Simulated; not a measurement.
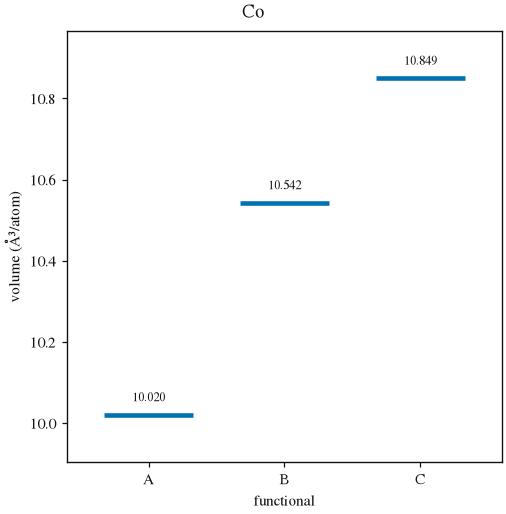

The picture above shows the volume by functional for Co, space group P6_3/mmc (No. 194). The labels are replaced by letters. In alphabetical order the cases are: LDA; PBE; PBE+D3(BJ).

Cell as given: a = 2.507 Å, b = 2.507 Å, c = 4.070 Å, α = 90.00°, β = 90.00°, γ = 120.00°; 2 atoms.

How it was computed, with an electronic-structure code: volume and cell lengths of one structure relaxed by several density functionals; plane waves with PAW datasets, Γ-centred k mesh. All runs: collinear spin. The state reached is ferromagnetic.

occupations Gaussian; smearing width 0.1 eV.

The space group named is that of the starting cell.

**Which letter stands for which functional?**

A: LDA (10.0 Å³/atom); B: PBE+D3(BJ) (10.5 Å³/atom); C: PBE (10.8 Å³/atom).

Cost: 3 of the runs behind this (inputs of 2 atoms) took 53 to 88 s of wall time each, on 1 to 2 threads of Arm Neoverse V2. The hosts were shared with other jobs. The program was a development build.
